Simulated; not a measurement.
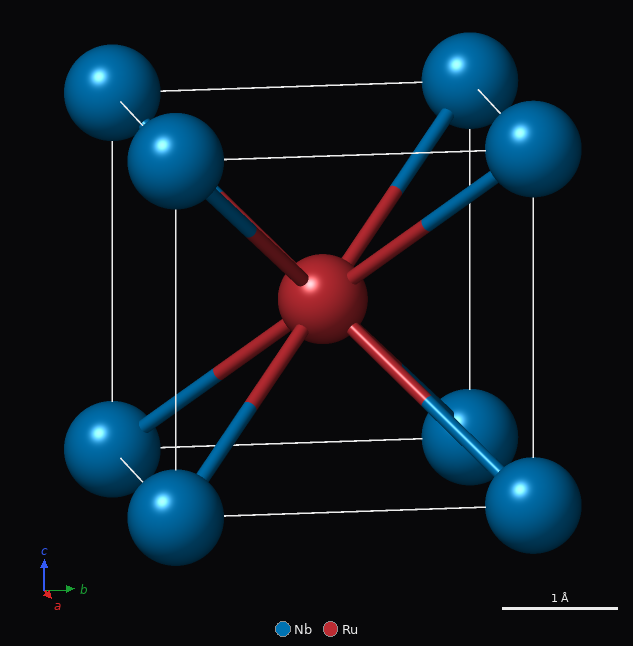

An orthographic ball-and-stick view of the structure, slightly off an axis. The edges of the conventional unit cell are marked. Cell: a = 3.17 Å, b = 3.17 Å, c = 3.17 Å, α = 90.00°, β = 90.00°, γ = 90.00°.

The model was built from a structure as deposited in the Crystallography Open Database. Earlier steps of the study may have refined or changed the cell and positions. It was run through an electronic-structure code as a DFT input.

**Explain the picture.**

The structure is one of NbRu. The lattice is primitive cubic and the space group Pm-3m (No. 221). The arrangement is known as caesium chloride (CsCl, B2) type. With Z = 1, the cell contains 1 Nb, 1 Ru. About every Nb there are eight Ru in a cubic arrangement at about 2.7 Å. The coordination shell of Ru holds eight Nb in a cubic arrangement at about 2.7 Å. Some metal-metal contacts may not be counted. The bonds build a three-dimensional framework.

Results below were computed with DFT PBE, scalar-relativistic, plane waves, PAW; the settings were plane-wave cutoff 420 eV, k-point mesh 14×14×14, Gaussian smearing of 0.1 eV, no spin polarisation.

**Classify it as metallic or gapped, with the value.**

No gap: in this calculation bands cross the Fermi level.

**What are the atomic charges by Bader's partition?**

Nb +1.03 e; Ru -1.03 e.

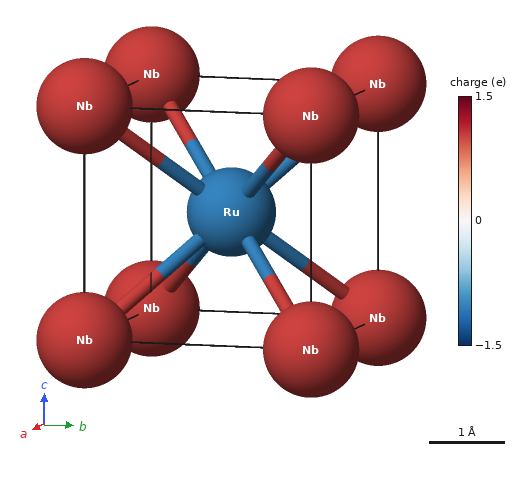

The atoms coloured by those charges. The run's cell of 2 atoms is drawn.

**Is the structure in equilibrium?**

Yes. All forces vanish to within 0.01 eV/Å. The pressure is 0.0 GPa, close to zero.

Run time: a run of the PBE single point behind this (2 atoms in its input) needed 24 s on one thread of Arm Neoverse V1. Command: `dft run input.yaml --threads 1 --pin off --max-ram 2560MiB --backend cpu --events-out ev --progress --plain --runs-dir out`. The host was shared with other jobs. The program was a development build.
